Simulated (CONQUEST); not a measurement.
# Molecular dynamics of NaH (part 2 of 2)

The same run, continued: NaH (4 atoms in the cell); Kohn-Sham DFT of a periodic cell, BLYP, PseudoDojo NC PBE, no spin polarisation (CONQUEST 1.3); 5×5×4 k-mesh, fermi-dirac of 0.05 eV. The structure derives from an entry of the Crystallography Open Database.

Geometry of the input (Å; fractional positions):
```
3.4507  0.0000  0.0000
0.0000  3.4507  0.0000
0.0000  0.0000  4.8800
Na 0.4978  0.5012  0.4973
Na 0.9978  0.0012  0.9973
H  0.4970  0.4925  0.0004
H  0.9970  0.9925  0.5004
```

The program's output, continued:
```
      PulayMixSC: Starting Pulay mixing, A_up =  0.500 A_dn =  0.500
      PulayMixSC: Spin non-polarised calculation.
      PulayMixSC: with Kerker preconditioning, q0 =  0.100
      PulayMixSC: with wave dependent metric, q1 =  0.100
          Harris-Foulkes Energy            :       -92.555911035181879 Ha
      PulayMixSC: Pulay iteration     1 residual:              0.40442E-04
          Harris-Foulkes Energy            :       -92.555909773104773 Ha
      PulayMixSC: Pulay iteration     2 residual:              0.15736E-04
          Harris-Foulkes Energy            :       -92.555909508384545 Ha
      PulayMixSC: Pulay iteration     3 residual:              0.39663E-05
      PulayMixSC: Reached SCF tolerance of  0.39663E-05 after      3 iterations
      | Number of electrons      =        20.000009
      |* Harris-Foulkes energy   =       -92.555909508384545 Ha
      |* DFT total energy        =       -92.555909495798176 Ha

      force: Maximum force :        0.02156520(Ha/A ) on atom         2 in z direction
      force: Force Residual:        0.02226166 Ha/A
      force: Total stress:         -1.18445792    -1.44480433    -3.15262213 GPa
      force: Average pressure:      1.92729479 GPa

      get_E_and_F: Change in energy during last step of electronic optimisation:  0.26472E-06
    integrate_pt: second call

    MD step:     20 KE:         0.01208433 Ha IntEnergy:         -92.55590951 Ha TotalEnergy:         -92.54382518 Ha
    Ionic temperature       :    635.99734261 K
    Maximum force:               0.02156520 Ha/A
    Force Residual:              0.02226166 Ha/A
    Energy change:               0.00058498 Ha
    Conserved quantity H'   :    -92.54419637 Ha
    Components of conserved quantity
    Kinetic energy          :      0.01208433 Ha
    Potential energy        :    -92.55590951 Ha
    SVR energy              :     -0.00086734 Ha

      Simulation cell dimensions:     3.4507 A  x     3.4507 A  x     4.8800 A

      Atomic coordinates (A )
         Atom         X         Y         Z  Species
            1    3.1822    3.3517    4.7068        1
            2    0.0694    6.4765    9.0216        1
            3    2.5751    2.6876    0.7705        2
            4    0.1899    6.3052    5.0763        2
    get_T_and_KE: KE:     0.013076 Ha
    get_T_and_KE: T:    688.178863 K
    get_P_and_stress:  P:     2.581342 GPa
    get_P_and_stress: PV:     0.000000 Ha
    write_md_data: starting

    BIBLIOGRAPHY: Please consider citing the following references in the conquest.bib file

    CONQUEST:         Bowler2002pt, Miyazaki2004, Nakata2020
    Basis:            Bowler2019
    DM:               Bowler:2006xr
    Pseudopotentials: Hamann2013, Bowler2019
    MD:               Arita2014,
    XC references from LibXC:
      C. Lee, W. Yang, and R. G. Parr.,  Phys. Rev. B 37, 785 (1988)

    Warnings written to file Conquest_warnings; please check
```

File coords.dat:
```
    3.4506810920     0.0000000000     0.0000000000
    0.0000000000     3.4506810920     0.0000000000
    0.0000000000     0.0000000000     4.8800000000
4
  1.7179181310   1.7294710113   2.4268581600 1 T T T
  3.4432586770   0.0041304653   4.8668581600 1 T T T
  1.7149816014   1.6994500858   0.0019764000 2 T T T
  3.4403221474   3.4247906318   2.4419764000 2 T T T
```

File coord_next.dat:
```
      6.52084221017574706      0.00000000000000000      0.00000000000000000
      0.00000000000000000      6.52084221017574706      0.00000000000000000
      0.00000000000000000      0.00000000000000000      9.22186349223420088
       4
      3.18216164029826176      3.35174895470542555      4.70677427815908267     1  T  T  T
      0.06944200209113199      6.47648331191415672      9.02156205222139995     1  T  T  T
      2.57512167559213845      2.68763679700409064      0.77053819040069704     2  T  T  T
      0.18989635101801089      6.30518088540356469      5.07634652509184026     2  T  T  T
```

Trajectory as extended XYZ (Å, eV, eV/Å), 17 of the 21 frames kept, from step=0 to step=20:
```
4
Lattice="3.4507 0.0000 0.0000 0.0000 3.4507 0.0000 0.0000 0.0000 4.8800" Properties=species:S:1:pos:R:3:forces:R:3 step=0 time_fs=0.0 energy=-2518.77541 temperature=1000.0 pressure_GPa=0.95
Na    1.7179    1.7295    2.4269   -1.1085   0.5950  -1.8434
Na    3.4433    0.0041    4.8669   -1.1085   0.5950  -1.8434
H     1.7150    1.6994    0.0020    0.0053   0.0256  -0.0099
H     3.4403    3.4248    2.4420    0.0053   0.0256  -0.0099
4
Lattice="3.4507 0.0000 0.0000 0.0000 3.4507 0.0000 0.0000 0.0000 4.8800" Properties=species:S:1:pos:R:3:forces:R:3 step=1 time_fs=0.5 energy=-2518.77872 temperature=1040.3 pressure_GPa=0.12
Na    1.7168    1.7312    2.4298   -1.3505   0.8952  -1.5193
Na    3.4450    0.0033    4.8622   -0.7232   0.3898  -2.0473
H     1.6925    1.6827    0.0268    0.0341   0.0390  -0.0520
H     3.4480    3.4207    2.4531   -0.0156   0.0232   0.0051
4
Lattice="3.4507 0.0000 0.0000 0.0000 3.4507 0.0000 0.0000 0.0000 4.8800" Properties=species:S:1:pos:R:3:forces:R:3 step=2 time_fs=1.0 energy=-2518.78344 temperature=1020.6 pressure_GPa=0.18
Na    1.7155    1.7331    2.4328   -1.5540   1.1838  -1.0867
Na    3.4467    0.0025    4.8574   -0.3997   0.2075  -1.9567
H     1.6698    1.6657    0.0521    0.0606   0.0536  -0.0859
H     0.0051    3.4165    2.4645   -0.0370   0.0190   0.0137
4
Lattice="3.4507 0.0000 0.0000 0.0000 3.4507 0.0000 0.0000 0.0000 4.8800" Properties=species:S:1:pos:R:3:forces:R:3 step=4 time_fs=2.0 energy=-2518.79223 temperature=1108.7 pressure_GPa=0.46
Na    1.7129    1.7369    2.4389   -1.7313   1.5524  -0.1618
Na    3.4504    0.0007    4.8477   -0.0589  -0.0154  -1.2436
H     1.6255    1.6321    0.1022    0.1159   0.0853  -0.1528
H     0.0207    3.4081    2.4879   -0.0740   0.0124   0.0292
4
Lattice="3.4507 0.0000 0.0000 0.0000 3.4507 0.0000 0.0000 0.0000 4.8800" Properties=species:S:1:pos:R:3:forces:R:3 step=5 time_fs=2.5 energy=-2518.79422 temperature=1139.2 pressure_GPa=0.61
Na    1.7115    1.7389    2.4422   -1.6740   1.5782   0.2168
Na    0.0017    3.4504    4.8427   -0.0100  -0.0672  -0.7915
H     1.6033    1.6150    0.1276    0.1545   0.1114  -0.1885
H     0.0286    3.4037    2.5002   -0.0923   0.0100   0.0355
4
Lattice="3.4507 0.0000 0.0000 0.0000 3.4507 0.0000 0.0000 0.0000 4.8800" Properties=species:S:1:pos:R:3:forces:R:3 step=6 time_fs=3.0 energy=-2518.79331 temperature=1102.4 pressure_GPa=0.74
Na    1.7099    1.7411    2.4455   -1.5067   1.4716   0.4612
Na    0.0039    3.4492    4.8376   -0.0076  -0.0936  -0.3603
H     1.5812    1.5978    0.1529    0.1812   0.1326  -0.2179
H     0.0365    3.3991    2.5128   -0.1101   0.0079   0.0400
4
Lattice="3.4507 0.0000 0.0000 0.0000 3.4507 0.0000 0.0000 0.0000 4.8800" Properties=species:S:1:pos:R:3:forces:R:3 step=8 time_fs=4.0 energy=-2518.78133 temperature=1039.8 pressure_GPa=0.98
Na    1.7065    1.7456    2.4523   -1.0157   1.0267   0.5331
Na    0.0082    3.4467    4.8277   -0.0238  -0.1290   0.3488
H     1.5397    1.5651    0.2008    0.2355   0.1727  -0.2762
H     0.0512    3.3902    2.5376   -0.1423   0.0043   0.0463
4
Lattice="3.4507 0.0000 0.0000 0.0000 3.4507 0.0000 0.0000 0.0000 4.8800" Properties=species:S:1:pos:R:3:forces:R:3 step=9 time_fs=4.5 energy=-2518.76980 temperature=1017.2 pressure_GPa=1.11
Na    1.7048    1.7479    2.4558   -0.7542   0.7623   0.4297
Na    0.0105    3.4454    4.8227    0.0053  -0.1652   0.6448
H     1.5200    1.5494    0.2235    0.2628   0.1910  -0.3029
H     0.0581    3.3856    2.5501   -0.1571   0.0026   0.0473
4
Lattice="3.4507 0.0000 0.0000 0.0000 3.4507 0.0000 0.0000 0.0000 4.8800" Properties=species:S:1:pos:R:3:forces:R:3 step=10 time_fs=5.0 energy=-2518.75466 temperature=1019.7 pressure_GPa=1.26
Na    1.7030    1.7502    2.4592   -0.5160   0.5137   0.2897
Na    0.0127    3.4439    4.8178    0.0833  -0.2289   0.9045
H     1.5010    1.5341    0.2455    0.2952   0.2125  -0.3277
H     0.0647    3.3810    2.5627   -0.1712   0.0013   0.0469
4
Lattice="3.4507 0.0000 0.0000 0.0000 3.4507 0.0000 0.0000 0.0000 4.8800" Properties=species:S:1:pos:R:3:forces:R:3 step=11 time_fs=5.5 energy=-2518.73619 temperature=947.5 pressure_GPa=1.35
Na    1.7012    1.7526    2.4627   -0.3108   0.2953   0.1431
Na    0.0151    3.4424    4.8129    0.2196  -0.3273   1.1148
H     1.4824    1.5190    0.2670    0.3239   0.2371  -0.3481
H     0.0710    3.3764    2.5755   -0.1853   0.0002   0.0432
4
Lattice="3.4507 0.0000 0.0000 0.0000 3.4507 0.0000 0.0000 0.0000 4.8800" Properties=species:S:1:pos:R:3:forces:R:3 step=12 time_fs=6.0 energy=-2518.71600 temperature=811.8 pressure_GPa=1.38
Na    1.6994    1.7550    2.4661   -0.1480   0.1215   0.0175
Na    0.0175    3.4409    4.8081    0.4009  -0.4542   1.2413
H     1.4649    1.5048    0.2872    0.3472   0.2634  -0.3687
H     0.0768    3.3718    2.5881   -0.1979  -0.0006   0.0394
4
Lattice="3.4507 0.0000 0.0000 0.0000 3.4507 0.0000 0.0000 0.0000 4.8800" Properties=species:S:1:pos:R:3:forces:R:3 step=14 time_fs=7.0 energy=-2518.67711 temperature=762.5 pressure_GPa=1.64
Na    1.6959    1.7594    2.4722    0.0594  -0.0963  -0.1374
Na    0.0219    3.4379    4.7995    0.7513  -0.7058   1.1944
H     1.4348    1.4802    0.3221    0.3864   0.3055  -0.3990
H     0.0860    3.3632    2.6118   -0.2178  -0.0025   0.0255
4
Lattice="3.4507 0.0000 0.0000 0.0000 3.4507 0.0000 0.0000 0.0000 4.8800" Properties=species:S:1:pos:R:3:forces:R:3 step=15 time_fs=7.5 energy=-2518.65790 temperature=736.6 pressure_GPa=1.78
Na    1.6940    1.7617    2.4753    0.1272  -0.1639  -0.1760
Na    0.0243    3.4363    4.7951    0.8615  -0.7989   1.0478
H     1.4206    1.4685    0.3387    0.4084   0.3243  -0.4117
H     0.0899    3.3587    2.6241   -0.2261  -0.0030   0.0129
4
Lattice="3.4507 0.0000 0.0000 0.0000 3.4507 0.0000 0.0000 0.0000 4.8800" Properties=species:S:1:pos:R:3:forces:R:3 step=16 time_fs=8.0 energy=-2518.63967 temperature=699.9 pressure_GPa=1.91
Na    1.6921    1.7640    2.4784    0.1743  -0.2075  -0.1883
Na    0.0267    3.4346    4.7908    0.8829  -0.8391   0.8673
H     1.4071    1.4576    0.3544    0.4288   0.3421  -0.4214
H     0.0933    3.3543    2.6365   -0.2345  -0.0020  -0.0037
4
Lattice="3.4507 0.0000 0.0000 0.0000 3.4507 0.0000 0.0000 0.0000 4.8800" Properties=species:S:1:pos:R:3:forces:R:3 step=18 time_fs=9.0 energy=-2518.60664 temperature=685.7 pressure_GPa=2.24
Na    1.6882    1.7687    2.4845    0.2189  -0.2375  -0.1526
Na    0.0316    3.4311    4.7825    0.6632  -0.7541   0.5980
H     1.3834    1.4385    0.3825    0.4656   0.3729  -0.4356
H     0.0981    3.3456    2.6609   -0.2508   0.0020  -0.0417
4
Lattice="3.4507 0.0000 0.0000 0.0000 3.4507 0.0000 0.0000 0.0000 4.8800" Properties=species:S:1:pos:R:3:forces:R:3 step=19 time_fs=9.5 energy=-2518.59050 temperature=667.1 pressure_GPa=2.39
Na    1.6861    1.7712    2.4876    0.2231  -0.2323  -0.1118
Na    0.0341    3.4292    4.7782    0.4629  -0.6505   0.5585
H     1.3725    1.4299    0.3956    0.4805   0.3878  -0.4407
H     0.0996    3.3411    2.6736   -0.2568   0.0052  -0.0649
4
Lattice="3.4507 0.0000 0.0000 0.0000 3.4507 0.0000 0.0000 0.0000 4.8800" Properties=species:S:1:pos:R:3:forces:R:3 step=20 time_fs=10.0 energy=-2518.57458 temperature=688.2 pressure_GPa=2.58
Na    1.6839    1.7737    2.4907    0.2166  -0.2172  -0.0616
Na    0.0367    3.4272    4.7740    0.2510  -0.5335   0.5868
H     1.3627    1.4222    0.4078    0.4916   0.4020  -0.4449
H     0.1005    3.3366    2.6863   -0.2623   0.0073  -0.0889
```

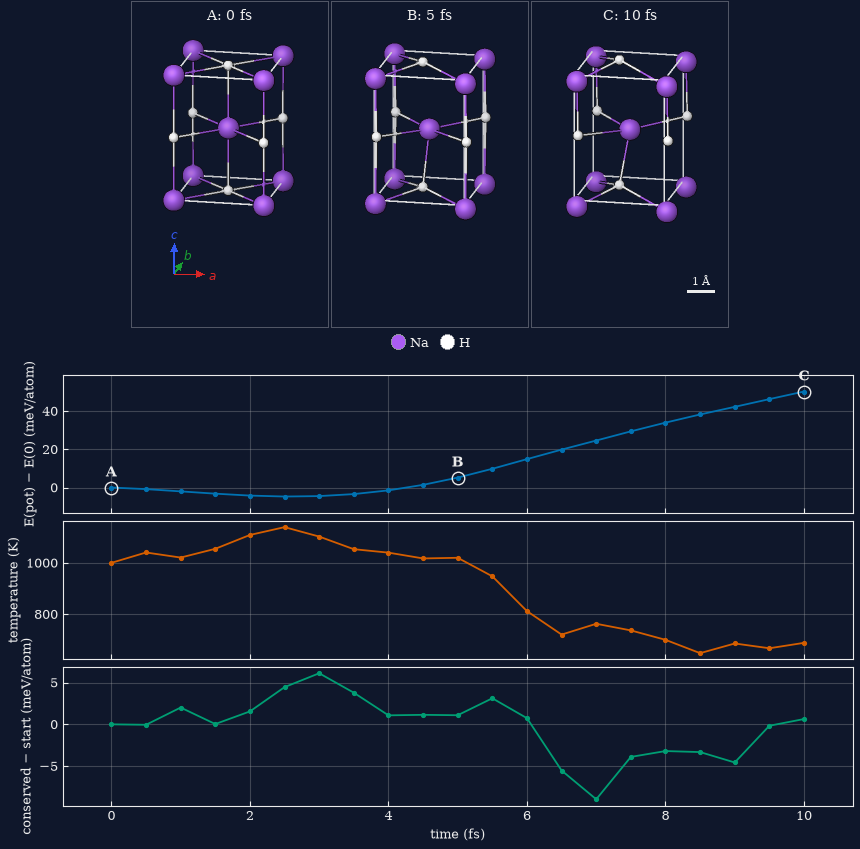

Fig. 1: Frames of the molecular dynamics (ball-and-stick, simulation cell, seen slightly off an axis) above the curves, on which the letters mark them. The trajectory kept here has 21 frames over 10 fs. The temperature starts at 1000 K, ranges from 648 to 1139 K and averages 762 K over the second half. The potential energy ends 50.2 meV/atom above its first value. The conserved quantity stays within 15 meV/atom. With the common drift removed, the root-mean-square displacement is 0.28 Å.

Key numbers:

```json
{"quantity": "outcome", "value": "finished"}
{"quantity": "mean temperature over the second half", "value": "762 K"}
{"quantity": "trajectory", "value": "21 frames kept, 10 fs"}
{"quantity": "space group of the start (tolerance 0.01 Å)", "value": "P1 (1)"}
{"quantity": "electrons treated", "value": "20"}
{"quantity": "potential energy (free energy of the electrons) (last step)", "value": "−2518.5746 eV"}
{"quantity": "Fermi energy of the self-consistent step (last step)", "value": "−4.103 eV"}
{"quantity": "gap on the k-point mesh (last step)", "value": "4.01 eV"}
{"quantity": "final volume (last step)", "value": "58.11 Å³"}
{"quantity": "hardware", "value": "1 thread of Intel Xeon (Sapphire Rapids), 16 GiB of memory available, shared host"}
{"quantity": "wall time", "value": "7.2 min"}
{"quantity": "peak memory", "value": "0.55 GiB"}
```

Notes:

Settings noted for this run: SC.KerkerPreCondition set to T; SC.WaveDependentMetric set to T. Further notes kept with the run: read_and_write: Functional in input file differs to pseudopotential but proceeding: -106131 101. Points of doubt noted for this run: output prints bohr positions as angstrom; potential of other functional. So short a trajectory is not equilibrated.
